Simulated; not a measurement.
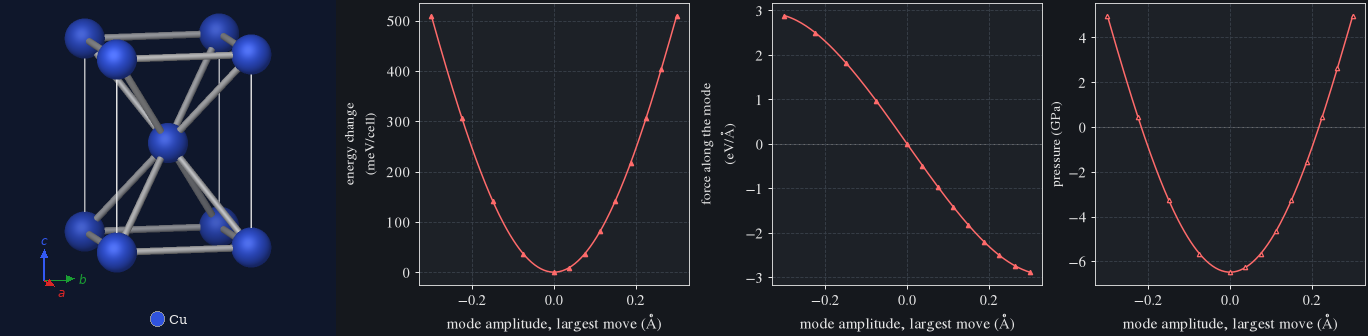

**Figure.** Energy change, force along the mode and pressure against mode amplitude for Cu, space group Fm-3m (No. 225). The cell is drawn beside the plot.

The points at mode amplitude −0.225, −0.075, 0.15 and 0.3 follow from computed ones by symmetry.

The energy rises on both sides of the starting structure, which is therefore the lowest of these points. The energy change is 509.9 meV/cell at mode amplitude −0.3000 Å and 509.9 meV/cell at 0.3000 Å; the lowest computed point is at mode amplitude 0.0000 Å (0.0 meV/cell), in a single well. The force along the mode falls from 2.88 eV/Å at mode amplitude −0.3000 Å to −2.88 eV/Å at 0.3000 Å, and changes sign near 0.000 Å. The pressure goes from 5.0 GPa at mode amplitude −0.3000 Å to 5.0 GPa at 0.3000 Å, not monotonically, with a low of −6.5 GPa at 0.0000 Å, and changes sign near −0.216 Å and 0.217 Å. The harmonic force constant k (E = k x²/2 near the start) is 13 eV/Å².

Method: a normal mode of the cell frozen into a crystal at growing amplitude, by plane-wave density functional theory with PAW datasets, free energies less that of the undisturbed cell, pressure positive in compression; scalar-relativistic. Level: PBEsol, no spin polarisation.

```tsv
setting	value
wave cutoff	420 eV
k mesh	18×18×14
occupations	Gaussian
smearing width	0.15 eV
k shift	(0, 0, 0) (mesh steps)
start	as given
```

Structure:
```xyz
2
Lattice="0.0000 -1.8075 -1.8075 0.0000 1.8075 -1.8075 3.6150 0.0000 0.0000" Properties=species:S:1:pos:R:3 pbc="T T T"
Cu    1.8075    0.0000   -1.8075
Cu    0.0000    0.0000    0.0000
```

Displacement pattern for amplitude 1 (x, y, z for each atom, in the order of the cell):
| atom | x | y | z |
| --- | --- | --- | --- |
| Cu1 | 0.00 | 0.71 | 0.71 |
| Cu2 | 0.00 | −0.71 | −0.71 |

Keep in mind: reference crystal is not relaxed.

Cost: 9 of the runs behind this (PBEsol single point; inputs of 2 atoms) took 2.1 to 5.2 s of wall time each (median 3.9 s), on 2 threads of AMD EPYC 9R45 (Zen 5). Launch command: `dft run input.yaml --threads 2 --pin off --max-ram 5120MiB --backend cpu --events-out ev --progress --plain --runs-dir out`. The hosts were shared, so the times are rough. The program was a development build.
